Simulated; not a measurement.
# Calculations on GaAs

## 1. Vibrations

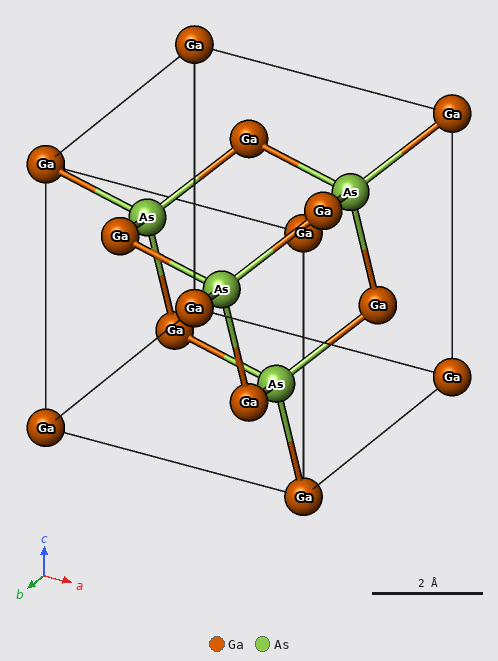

Lattice vibrations of solid GaAs relaxed at 7 GPa, space group F-43m (No. 216), at the zone centre. A ball-and-stick model of the conventional cell (4 times the calculation's cell), seen from a free direction. Lengths and directions refer to the drawn axes.

Theory: DFT LDA, scalar-relativistic, plane waves, PAW. Settings: plane-wave cutoff 420 eV; k-point mesh 12 × 12 × 12; occupations fixed; target pressure 7 GPa; no spin polarisation.

Frequencies are those without the non-analytic (LO–TO) term.

**List the optical modes.**

The calculation's cell holds 2 atoms, so there are 3 optical modes, in 1 level. The optical modes span T₂. No level is unstable.

| level | symmetry | frequency (cm⁻¹) | activity |
| --- | --- | --- | --- |
| 1 | T₂ | 295 | infrared- and Raman-active |

The displacement patterns (one member of each degenerate set):

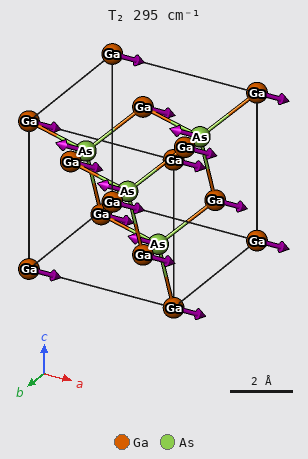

## 2. Vibrations

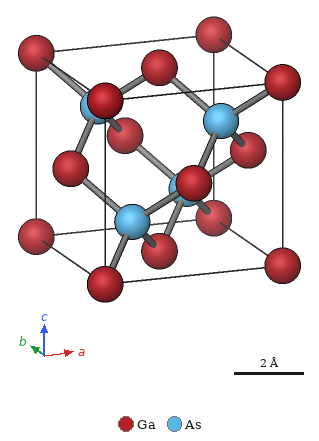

Lattice vibrations of crystalline GaAs at 0.98 times its rest volume, space group F-43m (No. 216), at the zone centre. A ball-and-stick model of the conventional cell (4 times the calculation's cell), seen slightly off an axis. Lengths and directions refer to the drawn axes.

These are results of DFT LDA, scalar-relativistic, plane waves, PAW, not measurements.

Input
```yaml
crystal:
  lattice:
    - [0.0, 2.7827717831, 2.7827717831]
    - [2.7827717831, 0.0, 2.7827717831]
    - [2.7827717831, 2.7827717831, 0.0]
  atoms:
    - { symbol: Ga, position: [0.0, 0.0, 0.0] }
    - { symbol: As, position: [0.75, 0.75, 0.75] }
basis:
  ecutwfc: 420
kpoints:
  mp_grid: { grid: [12, 12, 12] }
hamiltonian:
  xc: lda
scf:
  occupations: { method: fixed }
output:
  eigenvalues: true
phonons:
  method: dfpt
  dielectric: true
  rigid_motions: translations
  eigenvectors: true
```

Command:
```bash
dft run input.yaml --threads 1 --pin off --max-ram 3072MiB --backend cpu --events-out ev --progress --plain --runs-dir out
```

Frequencies are those without the non-analytic (LO–TO) term.

Question: List the optical modes.

Answer: The calculation's cell holds 2 atoms, so there are 3 optical modes, in 1 level. The optical modes span T₂. No level is unstable.

| level | symmetry | frequency (cm⁻¹) | activity |
| --- | --- | --- | --- |
| 1 | T₂ | 275 | infrared- and Raman-active |

The displacement patterns (one member of each degenerate set):

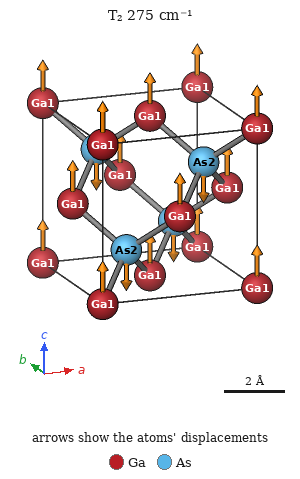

## 3. One mode

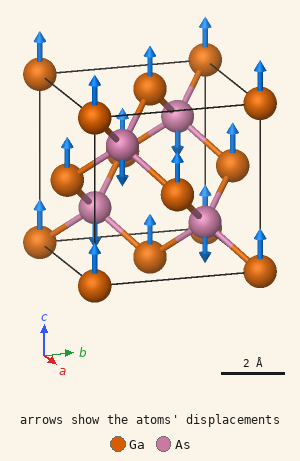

One vibrational mode of a crystal of GaAs at the zone centre. The blue arrows give the relative displacements of the atoms. Style: ball-and-stick. Shown: the conventional cell (4 times the calculation's cell), slightly off an axis. Lengths and directions refer to the drawn axes.

The calculation used DFT LDA, scalar-relativistic, plane waves, PAW. Settings: plane-wave cutoff 420 eV; k-point mesh 12 × 12 × 12; occupations fixed; no spin polarisation.

Frequencies are those without the non-analytic (LO–TO) term.

Q: Describe the mode and give its frequency.

A: This is the T₂ mode (triply degenerate; one member of the set is drawn) at 8.06 THz, the only optical level, infrared- and Raman-active by symmetry. The Ga sublattice moves against the As sublattice, along c; the kinetic energy is shared as Ga 52 %, As 48 %. Its infrared intensity is 8.1 (D/Å)²/amu for the set. The value is the transverse one; the longitudinal partner lies at 286 cm⁻¹.

## 4. Softest mode

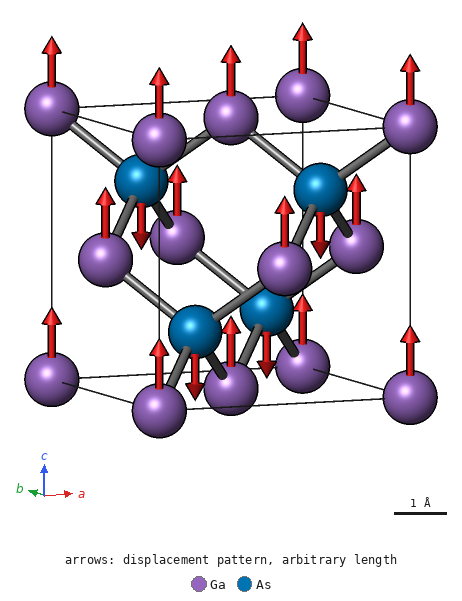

The lowest optical mode of solid GaAs relaxed at 18 GPa, space group F-43m (No. 216), at the zone centre. The red arrows give the relative displacements of the atoms. Style: ball-and-stick. Shown: the conventional cell (4 times the calculation's cell), slightly off an axis. Lengths and directions refer to the drawn axes.

Method: DFT LDA, scalar-relativistic, plane waves, PAW.

Input file:
```yaml
crystal:
  lattice:
    - [0.0, 2.6510465937, 2.6510465937]
    - [2.6510465937, 0.0, 2.6510465937]
    - [2.6510465937, 2.6510465937, 0.0]
  atoms:
    - { symbol: Ga, position: [0.0, 0.0, 0.0] }
    - { symbol: As, position: [0.75, 0.75, 0.75] }
basis:
  ecutwfc: 420
kpoints:
  mp_grid: { grid: [12, 12, 12] }
hamiltonian:
  xc: lda
scf:
  occupations: { method: fixed }
output:
  eigenvalues: true
phonons:
  method: dfpt
  dielectric: true
  rigid_motions: translations
  eigenvectors: true
```

Command:
```bash
dft run input.yaml --threads 1 --pin off --max-ram 3072MiB --backend cpu --events-out ev --progress --plain --runs-dir out
```

Frequencies are those without the non-analytic (LO–TO) term.

**Is this crystal at a minimum with respect to the drawn distortion?**

Yes: this softest mode has a real frequency, and so have all others here. That speaks for this wave vector alone: the rest of the zone isn't judged here. This is the T₂ mode (triply degenerate; one member of the set is drawn) at 328 cm⁻¹, the only optical level, infrared- and Raman-active by symmetry. The Ga sublattice moves against the As sublattice, along c; the kinetic energy is shared as Ga 52 %, As 48 %. Its infrared intensity is 6 (D/Å)²/amu for the set. The value is the transverse one; the longitudinal partner lies at 343 cm⁻¹.

## 5. Softest mode

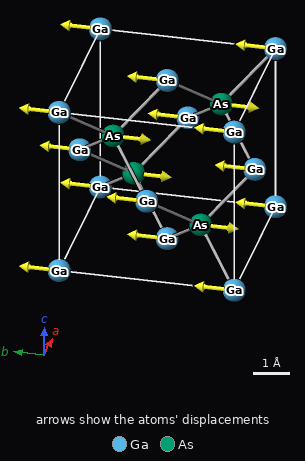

The lowest optical mode of solid GaAs relaxed at 35 GPa, space group F-43m (No. 216), at the zone centre. The yellow arrows give the relative displacements of the atoms. The picture is a ball-and-stick view of the conventional cell (4 times the calculation's cell), seen from a free direction. Lengths and directions refer to the drawn axes.

The calculation used DFT LDA, scalar-relativistic, plane waves, PAW. (plane-wave cutoff 420 eV; k-point mesh 12 × 12 × 12; occupations fixed; target pressure 35 GPa; no spin polarisation)

Frequencies are those without the non-analytic (LO–TO) term.

Question: Is this crystal at a minimum with respect to the drawn distortion?

Answer: Yes: this softest mode has a real frequency, and so have all others here. That speaks for this wave vector alone: the rest of the zone isn't judged here. This is the T₂ mode (triply degenerate; one member of the set is drawn) at 366 cm⁻¹, the only optical level, infrared- and Raman-active by symmetry. The Ga sublattice moves against the As sublattice, along b; the kinetic energy is shared as Ga 52 %, As 48 %. Its infrared intensity is 5 (D/Å)²/amu for the set. The value is the transverse one; the longitudinal partner lies at 379 cm⁻¹.

Run times: 5 timed runs behind this (LDA phonon) took 1.7 to 2.1 min of wall time each (median 1.9 min), on one thread of Intel Xeon 6975P-C (Granite Rapids). The hosts were shared, so the times are rough. The program was a development build.
